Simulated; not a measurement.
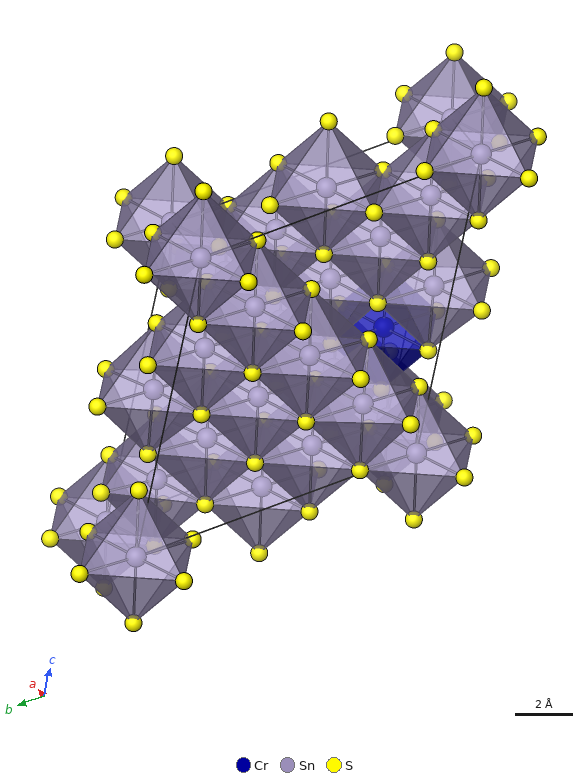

*The starting structure (polyhedral view of the cell of the calculation, seen at an oblique angle; polyhedra are completed across the faces of the cell).*

**Run report: CrSn$_{15}$S$_{32}$ (charge +1), geometry relaxation (part 1 of 5)**

CrSn$_{15}$S$_{32}$ (defect cell, 48 atoms in the cell, total charge +1), computed with DFT PBE, scalar-relativistic, plane waves, PAW, spin-polarised.

The structure derives from a Materials Project entry. It belongs to a series of runs on one base structure; here: Cr on a Sn site (a), charge +1, atoms relaxed at the host's cell.

**Input file**
```yaml
crystal:
  lattice:
    - [-9.2578122841, -3.2070002486, -6.8276762003]
    - [-1.8515624568, 9.6210007457, 6.8276762003]
    - [9.2578122841, 3.2070002486, -6.8276762003]
  atoms:
    - { symbol: Cr, position: [0.75, 0.125, 0.375], spin: 3.0 }
    - { symbol: Sn, position: [0.5010358368, 0.5001691316, 0.0013458676] }
    - { symbol: Sn, position: [0.75, 0.8771697734, 0.1271697734] }
    - { symbol: Sn, position: [0.5028794535, 0.0010776405, 0.4994493488] }
    - { symbol: Sn, position: [-0.0010358368, 0.0003100307, -0.0008667052] }
    - { symbol: Sn, position: [0.75, 0.3728302266, 0.6228302266] }
    - { symbol: Sn, position: [0.25, 0.3759129522, 0.1259129522] }
    - { symbol: Sn, position: [0.5028794535, 0.7534301047, 0.251801813] }
    - { symbol: Sn, position: [0.5010358368, 0.2496899693, 0.7508667052] }
    - { symbol: Sn, position: [-0.0028794535, 0.2489223595, 0.2505506512] }
    - { symbol: Sn, position: [0.75, 0.625, 0.875] }
    - { symbol: Sn, position: [0.25, 0.625, 0.375] }
    - { symbol: Sn, position: [0.25, 0.125, 0.875] }
    - { symbol: Sn, position: [-0.0028794535, 0.4965698953, 0.498198187] }
    - { symbol: Sn, position: [0.25, 0.8740870478, 0.6240870478] }
    - { symbol: Sn, position: [-0.0010358368, 0.7498308684, 0.7486541324] }
    - { symbol: S, position: [0.725674295, 0.3180272261, 0.3896375643] }
    - { symbol: S, position: [0.4755417674, 0.7083204763, 0.0175795113] }
    - { symbol: S, position: [0.725674295, 0.0860367307, 0.1576470689] }
    - { symbol: S, position: [0.4755417674, 0.2079622561, 0.517221291] }
    - { symbol: S, position: [0.9743256182, 0.2089078215, 0.0176319736] }
    - { symbol: S, position: [0.7247252982, 0.58198551, 0.640784747] }
    - { symbol: S, position: [0.2268483934, 0.5854858291, 0.1429001649] }
    - { symbol: S, position: [0.4943526684, 0.970127074, 0.2742255944] }
    - { symbol: S, position: [0.475558837, 0.4579861635, 0.7675726735] }
    - { symbol: S, position: [0.9748373827, 0.4583999693, 0.2664374134] }
    - { symbol: S, position: [0.7247252982, 0.8339405512, 0.8927397882] }
    - { symbol: S, position: [0.2268483934, 0.8339482285, 0.3913625643] }
    - { symbol: S, position: [0.225804486, 0.3338840574, 0.8926685325] }
    - { symbol: S, position: [0.9743256182, 0.7066936446, 0.5154177967] }
    - { symbol: S, position: [0.225804486, 0.0831359535, 0.6419204285] }
    - { symbol: S, position: [0.9747918164, 0.9586560189, 0.7661357975] }
    - { symbol: S, position: [0.274195514, 0.1668640465, 0.1080795715] }
    - { symbol: S, position: [0.0244582326, 0.5416795237, 0.7324204887] }
    - { symbol: S, position: [0.274195514, 0.9161159426, 0.8573314675] }
    - { symbol: S, position: [0.0244582326, 0.0420377439, 0.232778709] }
    - { symbol: S, position: [0.5256743818, 0.0410921785, 0.7323680264] }
    - { symbol: S, position: [0.2731516066, 0.4160517715, 0.3586374357] }
    - { symbol: S, position: [0.7752747018, 0.4160594488, 0.8572602118] }
    - { symbol: S, position: [0.024441163, 0.7920138365, 0.9824273265] }
    - { symbol: S, position: [0.0056473316, 0.279872926, 0.4757744056] }
    - { symbol: S, position: [0.5252081836, 0.2913439811, 0.9838642025] }
    - { symbol: S, position: [0.2731516066, 0.6645141709, 0.6070998351] }
    - { symbol: S, position: [0.7752747018, 0.66801449, 0.109215253] }
    - { symbol: S, position: [0.774325705, 0.1639632693, 0.5923529311] }
    - { symbol: S, position: [0.5256743818, 0.5433063554, 0.2345822033] }
    - { symbol: S, position: [0.774325705, 0.9319727739, 0.3603624357] }
    - { symbol: S, position: [0.5251626173, 0.7916000307, 0.4835625866] }
  host:
    lattice:
      - [3.7031249136, 0.0, 0.0]
      - [-1.8515624568, 3.2070002486, 0.0]
      - [0.0, 0.0, 6.8276762003]
    atoms:
      - { symbol: Sn, position: [0.0, 0.0, 0.0] }
      - { symbol: S, position: [0.3333333333, 0.6666666667, 0.2164499869] }
      - { symbol: S, position: [0.6666666667, 0.3333333333, 0.7835500131] }
total_charge: 1
basis:
  ecutwfc: 420
  xc_grid: 2
kpoints:
  mp_grid: { grid: [2, 2, 2], shift: [0.5, 0.5, 0.5] }
hamiltonian:
  xc: pbe
scf:
  occupations: { method: gaussian, width: 0.01 }
output:
  forces: true
  stress: false
  eigenvalues: true
  populations: true
  charged_corrections:
    defect_position: [0.75, 0.125, 0.375]
    epsilon: [[16.6789, 0.0, 0.0], [0.0, 16.6789, 0.0], [0.0, 0.0, 3.6595]]
  write_density: true
  write_potential: true
  elf: true
  volumetric_format: npy
magnetization:
  spin_polarized: true
relax:
  adjacent_minimum: "off"
  f_tol: 0.025
  max_steps: 45
```

Run as:
```bash
dft run input.yaml --threads 4 --pin off --max-ram 10240MiB --backend cpu --events-out ev --progress --plain --runs-dir out
```

**The program's output**
```
Engine: dft, aarch64-unknown-linux-gnu
Pseudopotentials: kind: paw
Pseudopotential: Cr, paw, valence charge 14, recommended cutoff 420 eV (normal), Cr.paw
Pseudopotential: Sn, paw, valence charge 14, recommended cutoff 420 eV (normal), Sn.paw
Pseudopotential: S, paw, valence charge 6, recommended cutoff 420 eV (normal), S.paw
Functional definition: PBE
  parameter kappa = 0.804
  parameter beta = 0.06672455060314922
  exchange = pbe_x(kappa = kappa, mu = beta*pi^2/3)
  correlation = pbe_c(beta = beta)
Crystal: 48 atoms, lattice volume = 1297.359 Å³
Basis set: ecut = 420 eV, 25367 PW (Γ), exchange–correlation on 160×160×160 points (8 copies of the dense FFT grid, shifted against one another)
Bands: 257, of which v1, the nominal top of the filled ones, is band 208 counted from 1 (207 counted from 0)
Symmetry: 4 space group operations
Space group: C2/m (ITA 12), of the structure as read, at distance tolerance 1.1e-4 Å
Magnetic group: BNS 12.58 (UNI 65), of the structure as read, at distance tolerance 1.1e-4 Å
k-points: 4 of 8
Non-local potential: Cr, projectors of the file, l = 0: 3, l = 1: 2, l = 2: 3, l = 3: 1
Non-local potential: Sn, projectors of the file, l = 0: 2, l = 1: 2, l = 2: 2, l = 3: 2
Non-local potential: S, projectors of the file, l = 0: 2, l = 1: 2, l = 2: 2
PAW form: soft (Blöchl's): semilocal exchange-correlation on the pseudo side does not see the compensation charge
PAW one-centre angular grid: Cr, 590 points (default); XC on 64 Gauss nodes
PAW one-centre angular grid: Sn, 590 points (default); XC on 64 Gauss nodes
PAW one-centre angular grid: S, 110 points (default); XC on 64 Gauss nodes
Initial density: superposition of atomic densities (chi_scale 0.1, normalization cell, long waves kept (reshape's long-wave potential 0.12 eV rms))
Starting moments: Σ|m| = 3 μB on 1 of 48 sites
Initial wavefunctions: pseudopotential atomic-orbital guess
Functional: x = pbe(κ = 0.804, μ = 0.2195149727645171), c = pbe(β = 0.06672455060314922)
SCF iter   1: F=—  HF=-122633.629969 eV  |F-HF|=—  |Δ(HF+E_count)|=         —  Δρ=1.69e-2 (↑1.61e-2 ↓1.69e-2)  dr2=1.92e1  dr2_m=1.14e-1  M=1.958 μB ∫|m|=3.548 μB  β_m=0.30  ethr=3.10e-3  ⟨swp⟩=6.1  Hψ=7962  notcnv=0  defer=78
Mixer restart at iter 1: flushing history
preconditioner: auto → Resta (q_TF=auto, 2.256 Å⁻¹)  ε∞=3.0  [insulator: Δε(μ)=0.013 eV  Ē_g=14.757 eV  σ=0.010 eV  W_gap=0.63  n_scr=256 (ndim 8)  ℏωp=20.8 eV  f_vac=0.141  D(μ)=32.40/eV (n_scr^D=200)  ε∞_Penn≈3.0]
spin=Collinear: Resta preconditioning applied to the charge; magnetization (m = ρ↑ − ρ↓) channel mixes plain (no charge-response kernel on spin).
SCF iter   2: F=—  HF=-122630.353610 eV  |F-HF|=—  |Δ(HF+E_count)|=    3.28e0  Δρ=1.17e-2 (↑1.15e-2 ↓1.17e-2)  dr2=6.95e0  dr2_m=7.13e-2  M=1.612 μB ∫|m|=3.660 μB  β_m=0.52  ethr=3.10e-3  ⟨swp⟩=2.0  Hψ=2440  notcnv=0  defer=336
preconditioner: auto → Kerker (q_TF=auto, 2.256 Å⁻¹)  [metal: Δε(μ)=0.006 eV  Ē_g=14.832 eV  σ=0.010 eV  W_gap=0.29  n_scr=256 (ndim 8)  ℏωp=20.8 eV  f_vac=0.145  D(μ)=60.40/eV (n_scr^D=540)]
spin=Collinear: Kerker preconditioning applied to the charge; magnetization (m = ρ↑ − ρ↓) channel mixes plain (no charge-response kernel on spin).
SCF iter   3: F=—  HF=-122629.307081 eV  |F-HF|=—  |Δ(HF+E_count)|=    1.05e0  Δρ=5.34e-3 (↑5.34e-3 ↓4.27e-3)  dr2=1.88e0  dr2_m=4.46e-2  M=1.389 μB ∫|m|=3.925 μB  β_m=0.74  ethr=1.67e-3  ⟨swp⟩=2.1  Hψ=3767  notcnv=0  defer=338
SCF iter   4: F=—  HF=-122629.255848 eV  |F-HF|=—  |Δ(HF+E_count)|=   5.12e-2  Δρ=3.81e-3 (↑3.81e-3 ↓1.79e-3)  dr2=6.71e-1  dr2_m=2.42e-2  M=1.000 μB ∫|m|=4.119 μB  β_m=0.66  ethr=4.52e-4  ⟨swp⟩=2.6  Hψ=4083  notcnv=0  defer=348
SCF iter   5: F=—  HF=-122629.209149 eV  |F-HF|=—  |Δ(HF+E_count)|=   4.67e-2  Δρ=1.05e-3 (↑1.05e-3 ↓9.54e-4)  dr2=1.90e-1  dr2_m=1.05e-3  M=1.000 μB ∫|m|=4.250 μB  β_m=0.67  ethr=1.62e-4  ⟨swp⟩=3.1  Hψ=3793  notcnv=0  defer=348
SCF iter   6: F=—  HF=-122629.208464 eV  |F-HF|=—  |Δ(HF+E_count)|=         —  Δρ=1.20e-3 (↑1.20e-3 ↓6.42e-4)  dr2=5.36e-2  dr2_m=6.94e-3  M=1.000 μB ∫|m|=4.155 μB  β_m=0.67  ethr=4.57e-5  ⟨swp⟩=2.9  Hψ=3895  notcnv=0  defer=346
SCF iter   7: F=—  HF=-122629.212202 eV  |F-HF|=—  |Δ(HF+E_count)|=   3.74e-3  Δρ=8.61e-4 (↑8.61e-4 ↓3.87e-4)  dr2=2.76e-2  dr2_m=3.11e-3  M=1.000 μB ∫|m|=4.137 μB  β_m=0.52  ethr=1.29e-5  ⟨swp⟩=2.0  Hψ=2537  notcnv=0  defer=346
SCF iter   8: F=—  HF=-122629.217028 eV  |F-HF|=—  |Δ(HF+E_count)|=   4.83e-3  Δρ=4.17e-4 (↑4.17e-4 ↓1.64e-4)  dr2=7.32e-3  dr2_m=5.02e-4  M=1.000 μB ∫|m|=4.112 μB  β_m=0.90  ethr=6.65e-6  ⟨swp⟩=2.1  Hψ=2898  notcnv=0  defer=346
SCF iter   9: F=—  HF=-122629.219290 eV  |F-HF|=—  |Δ(HF+E_count)|=   2.26e-3  Δρ=9.45e-5 (↑9.45e-5 ↓7.82e-5)  dr2=8.90e-4  dr2_m=2.84e-5  M=1.000 μB ∫|m|=4.107 μB  β_m=0.95  ethr=1.76e-6  ⟨swp⟩=2.5  Hψ=3814  notcnv=0  defer=346
SCF iter  10: F=—  HF=-122629.219583 eV  |F-HF|=—  |Δ(HF+E_count)|=   2.94e-4  Δρ=1.36e-4 (↑1.36e-4 ↓3.51e-5)  dr2=5.55e-4  dr2_m=5.86e-5  M=1.000 μB ∫|m|=4.116 μB  β_m=0.97  ethr=2.14e-7  ⟨swp⟩=2.0  Hψ=2763  notcnv=0  defer=346
SCF iter  11: F=—  HF=-122629.219699 eV  |F-HF|=—  |Δ(HF+E_count)|=   1.16e-4  Δρ=9.28e-5 (↑9.28e-5 ↓3.35e-5)  dr2=3.25e-4  dr2_m=1.26e-5  M=1.000 μB ∫|m|=4.120 μB  β_m=0.98  ethr=1.34e-7  ⟨swp⟩=2.0  Hψ=2533  notcnv=0  defer=346
SCF iter  12: F=—  HF=-122629.219691 eV  |F-HF|=—  |Δ(HF+E_count)|=   7.65e-6  Δρ=8.57e-5 (↑8.57e-5 ↓1.83e-5)  dr2=1.74e-4  dr2_m=2.89e-5  M=1.000 μB ∫|m|=4.112 μB  β_m=0.99  ethr=7.83e-8  ⟨swp⟩=2.0  Hψ=3754  notcnv=0  defer=346
SCF iter  13: F=—  HF=-122629.219690 eV  |F-HF|=—  |Δ(HF+E_count)|=   1.92e-6  Δρ=1.79e-5 (↑1.79e-5 ↓1.17e-5)  dr2=2.28e-5  dr2_m=2.21e-7  M=1.000 μB ∫|m|=4.111 μB  β_m=0.97  ethr=4.19e-8  ⟨swp⟩=2.0  Hψ=3032  notcnv=0  defer=346
SCF iter  14: F=—  HF=-122629.219691 eV  |F-HF|=—  |Δ(HF+E_count)|=   1.04e-6  Δρ=1.60e-5 (↑1.60e-5 ↓4.66e-6)  dr2=9.72e-6  dr2_m=7.40e-7  M=1.000 μB ∫|m|=4.112 μB  β_m=0.88  ethr=5.49e-9  ⟨swp⟩=2.0  Hψ=3713  notcnv=0  defer=346
SCF iter  15: F=-122629.219683 eV  HF=-122629.219692 eV  |F-HF|=8.55e-6  |Δ(HF+E_count)|=   1.34e-6  Δρ=1.69e-5 (↑1.69e-5 ↓3.13e-6)  dr2=1.13e-5  dr2_m=7.33e-7  M=1.000 μB ∫|m|=4.111 μB  ethr=2.34e-9  ⟨swp⟩=17.4  Hψ=19601  notcnv=0
SCF 1 converged in 15 iterations: F = -122629.219683 eV  dr2 = 1.13e-5
  greatest PAW one-centre occupation: 1.000 electrons in one spin orbital (limit 2), on the Cr atom at site 0 (counted from 0), in its partial waves of l = 0
relax step   1: F+E_penalty+E_count = -122629.21968334 eV  Δ(F+E_penalty+E_count) = +0.000e0 eV  max|allowed force component| = 2.515e-1 eV/Å  Δτ_max = 0.0000 Å  (15 SCF iters, dr2 threshold 1.56e-5 eV, accepted)
Initial density: handed on by an earlier stage of this run
Starting moments: Σ|m| = 3 μB on 1 of 48 sites; this step starts from the density that it was given
Initial wavefunctions: those handed on with the density
iter 1 solved again at ethr=2.93e-5 eV; its pass at ethr=3.10e-3 eV (dr2=1.22e-1 eV) is discarded
SCF iter   1: F=—  HF=-122629.257019 eV  |F-HF|=—  |Δ(HF+E_count)|=         —  Δρ=2.48e-3 (↑2.48e-3 ↓1.48e-3)  dr2=1.21e-1  dr2_m=1.85e-2  M=1.000 μB ∫|m|=4.229 μB  β_m=0.65  ethr=2.93e-5  ⟨swp⟩=2.0  Hψ=7253  notcnv=0  defer=343
preconditioner: auto → Resta (q_TF=auto, 2.256 Å⁻¹)  ε∞=3.0  [insulator: Δε(μ)=0.031 eV  Ē_g=14.869 eV  σ=0.010 eV  W_gap=0.97  n_scr=256 (ndim 8)  ℏωp=20.8 eV  f_vac=0.168  D(μ)=2.46/eV (n_scr^D=0)  ε∞_Penn≈3.0]
spin=Collinear: Resta preconditioning applied to the charge; magnetization (m = ρ↑ − ρ↓) channel mixes plain (no charge-response kernel on spin).
SCF iter   2: F=—  HF=-122629.251226 eV  |F-HF|=—  |Δ(HF+E_count)|=   5.79e-3  Δρ=9.64e-4 (↑9.64e-4 ↓6.79e-4)  dr2=2.13e-2  dr2_m=3.78e-3  M=1.000 μB ∫|m|=4.243 μB  β_m=0.55  ethr=2.91e-5  ⟨swp⟩=2.9  Hψ=3954  notcnv=0  defer=343
SCF iter   3: F=—  HF=-122629.253371 eV  |F-HF|=—  |Δ(HF+E_count)|=   2.14e-3  Δρ=5.61e-4 (↑5.61e-4 ↓3.09e-4)  dr2=5.77e-3  dr2_m=1.42e-3  M=1.000 μB ∫|m|=4.255 μB  β_m=0.66  ethr=5.12e-6  ⟨swp⟩=3.0  Hψ=3779  notcnv=0  defer=343
SCF iter   4: F=—  HF=-122629.254627 eV  |F-HF|=—  |Δ(HF+E_count)|=   1.26e-3  Δρ=1.52e-4 (↑1.52e-4 ↓1.25e-4)  dr2=1.61e-3  dr2_m=9.88e-5  M=1.000 μB ∫|m|=4.269 μB  β_m=0.63  ethr=1.39e-6  ⟨swp⟩=2.0  Hψ=3076  notcnv=0  defer=343
SCF iter   5: F=—  HF=-122629.254704 eV  |F-HF|=—  |Δ(HF+E_count)|=   7.73e-5  Δρ=6.33e-5 (↑6.33e-5 ↓5.21e-5)  dr2=2.01e-4  dr2_m=1.70e-5  M=1.000 μB ∫|m|=4.273 μB  β_m=0.71  ethr=3.87e-7  ⟨swp⟩=2.0  Hψ=2792  notcnv=0  defer=343
SCF iter   6: F=—  HF=-122629.254784 eV  |F-HF|=—  |Δ(HF+E_count)|=   7.93e-5  Δρ=3.45e-5 (↑3.45e-5 ↓2.04e-5)  dr2=3.79e-5  dr2_m=3.54e-6  M=1.000 μB ∫|m|=4.275 μB  β_m=0.71  ethr=4.85e-8  ⟨swp⟩=2.0  Hψ=3762  notcnv=0  defer=343
SCF iter   7: F=—  HF=-122629.254787 eV  |F-HF|=—  |Δ(HF+E_count)|=   3.10e-6  Δρ=1.04e-5 (↑1.04e-5 ↓6.47e-6)  dr2=3.44e-6  dr2_m=4.20e-7  M=1.000 μB ∫|m|=4.277 μB  β_m=0.80  ethr=9.14e-9  ⟨swp⟩=2.0  Hψ=3716  notcnv=0  defer=343
SCF iter   8: F=—  HF=-122629.254788 eV  |F-HF|=—  |Δ(HF+E_count)|=   1.70e-6  Δρ=6.64e-6 (↑6.64e-6 ↓3.20e-6)  dr2=1.72e-6  dr2_m=1.32e-7  M=1.000 μB ∫|m|=4.277 μB  β_m=0.82  ethr=8.29e-10  ⟨swp⟩=2.0  Hψ=3716  notcnv=0  defer=343
SCF iter   9: F=—  HF=-122629.254789 eV  |F-HF|=—  |Δ(HF+E_count)|=   5.86e-7  Δρ=1.01e-5 (↑1.01e-5 ↓4.53e-6)  dr2=4.77e-6  dr2_m=1.10e-7  M=1.000 μB ∫|m|=4.277 μB  β_m=0.81  ethr=4.15e-10  ⟨swp⟩=2.0  Hψ=3176  notcnv=0  defer=343
SCF iter  10: F=-122629.254788 eV  HF=-122629.254789 eV  |F-HF|=1.85e-7  |Δ(HF+E_count)|=   2.88e-7  Δρ=2.14e-6 (↑2.14e-6 ↓1.11e-6)  dr2=2.21e-7  dr2_m=7.81e-9  M=1.000 μB ∫|m|=4.277 μB  ethr=4.15e-10  ⟨swp⟩=14.9  Hψ=16546  notcnv=0
SCF 2 converged in 10 iterations: F = -122629.254788 eV  dr2 = 2.21e-7
[... from here on the iterations of each SCF are left out, up to the last one ...]
relax step   2: F+E_penalty+E_count = -122629.25478846 eV  Δ(F+E_penalty+E_count) = -3.511e-2 eV  max|allowed force component| = 1.251e-1 eV/Å  Δτ_max = 0.0682 Å  (10 SCF iters, dr2 threshold 3.95e-6 eV, accepted)
[... from here on the SCF iterations and repeated set-up lines of each step are left out, up to the last step ...]
SCF 3 converged in 9 iterations: F = -122629.275997 eV  dr2 = 1.45e-7
relax step   3: F+E_penalty+E_count = -122629.27599681 eV  Δ(F+E_penalty+E_count) = -2.121e-2 eV  max|allowed force component| = 1.128e-1 eV/Å  Δτ_max = 0.0387 Å  (9 SCF iters, dr2 threshold 9.79e-7 eV, accepted)
SCF 4 converged in 7 iterations: F = -122629.284851 eV  dr2 = 1.54e-6
relax step   4: F+E_penalty+E_count = -122629.28485116 eV  Δ(F+E_penalty+E_count) = -8.854e-3 eV  max|allowed force component| = 2.984e-2 eV/Å  Δτ_max = 0.0223 Å  (7 SCF iters, dr2 threshold 3.15e-6 eV, accepted)
SCF iter   1: F=—  HF=-122629.285394 eV  |F-HF|=—  |Δ(HF+E_count)|=         —  Δρ=1.76e-4 (↑1.76e-4 ↓1.64e-4)  dr2=1.00e-3  dr2_m=4.62e-5  M=1.000 μB ∫|m|=4.203 μB  β_m=0.65  ethr=2.85e-6  ⟨swp⟩=3.5  Hψ=4603  notcnv=0  defer=348
preconditioner: auto → Resta (q_TF=auto, 2.256 Å⁻¹)  ε∞=3.0  [insulator: Δε(μ)=0.060 eV  Ē_g=14.883 eV  σ=0.010 eV  W_gap=1.00  n_scr=256 (ndim 8)  ℏωp=20.8 eV  f_vac=0.171  D(μ)=0.00/eV (n_scr^D=0)  ε∞_Penn≈3.0]
spin=Collinear: Resta preconditioning applied to the charge; magnetization (m = ρ↑ − ρ↓) channel mixes plain (no charge-response kernel on spin).
SCF iter   2: F=—  HF=-122629.285825 eV  |F-HF|=—  |Δ(HF+E_count)|=   4.31e-4  Δρ=6.92e-5 (↑6.92e-5 ↓6.57e-5)  dr2=1.74e-4  dr2_m=8.50e-6  M=1.000 μB ∫|m|=4.203 μB  β_m=0.58  ethr=2.41e-7  ⟨swp⟩=2.4  Hψ=3964  notcnv=0  defer=348
SCF iter   3: F=—  HF=-122629.285822 eV  |F-HF|=—  |Δ(HF+E_count)|=   2.36e-6  Δρ=4.15e-5 (↑4.15e-5 ↓3.03e-5)  dr2=5.92e-5  dr2_m=4.00e-6  M=1.000 μB ∫|m|=4.202 μB  β_m=0.68  ethr=4.19e-8  ⟨swp⟩=2.0  Hψ=2463  notcnv=0  defer=348
SCF iter   4: F=—  HF=-122629.285829 eV  |F-HF|=—  |Δ(HF+E_count)|=   6.72e-6  Δρ=1.05e-5 (↑1.05e-5 ↓1.04e-5)  dr2=1.32e-5  dr2_m=1.83e-7  M=1.000 μB ∫|m|=4.202 μB  β_m=0.67  ethr=1.43e-8  ⟨swp⟩=2.0  Hψ=3291  notcnv=0  defer=348
SCF iter   5: F=—  HF=-122629.285829 eV  |F-HF|=—  |Δ(HF+E_count)|=   6.17e-7  Δρ=7.81e-6 (↑7.81e-6 ↓3.64e-6)  dr2=1.89e-6  dr2_m=1.93e-7  M=1.000 μB ∫|m|=4.202 μB  β_m=0.68  ethr=3.17e-9  ⟨swp⟩=2.0  Hψ=2604  notcnv=0  defer=348
SCF iter   6: F=—  HF=-122629.285829 eV  |F-HF|=—  |Δ(HF+E_count)|=   1.40e-7  Δρ=2.81e-6 (↑2.81e-6 ↓1.62e-6)  dr2=2.13e-7  dr2_m=2.93e-8  M=1.000 μB ∫|m|=4.202 μB  β_m=0.80  ethr=4.56e-10  ⟨swp⟩=2.0  Hψ=3261  notcnv=0  defer=348
SCF iter   7: F=—  HF=-122629.285829 eV  |F-HF|=—  |Δ(HF+E_count)|=   1.78e-7  Δρ=1.62e-6 (↑1.62e-6 ↓7.30e-7)  dr2=9.37e-8  dr2_m=8.45e-9  M=1.000 μB ∫|m|=4.202 μB  β_m=0.79  ethr=5.13e-11  ⟨swp⟩=2.0  Hψ=3712  notcnv=0  defer=348
SCF iter   8: F=-122629.285829 eV  HF=-122629.285829 eV  |F-HF|=3.10e-8  |Δ(HF+E_count)|=   1.07e-8  Δρ=1.03e-6 (↑1.03e-6 ↓4.54e-7)  dr2=3.79e-8  dr2_m=2.16e-9  M=1.000 μB ∫|m|=4.202 μB  ethr=2.26e-11  ⟨swp⟩=12.5  Hψ=14269  notcnv=0
SCF 5 converged in 8 iterations: F = -122629.285829 eV  dr2 = 3.79e-8
relax step   5: F+E_penalty+E_count = -122629.28582890 eV  Δ(F+E_penalty+E_count) = -9.777e-4 eV  max|allowed force component| = 1.790e-2 eV/Å  Δτ_max = 0.0098 Å  (8 SCF iters, accepted)
```

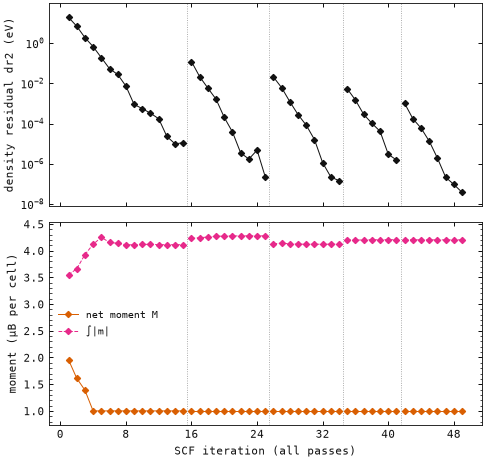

*Convergence of the self-consistent field: density residual dr2 and magnetic moment against the SCF iteration. The dotted lines part the SCF passes of the relaxation: geometry steps, rejected trials and re-solves on a re-selected basis.*

The 5 passes take 7 to 15 iterations each, 49 in all. The net moment goes from 2.0 to 1.0 μB per cell.

Cost: a run of the PBE relaxation behind this (48 atoms in its input) needed 10 min on 4 threads of Arm Neoverse V2, with a peak memory of 6.8 GiB. The machine was shared, and the program was a development build.
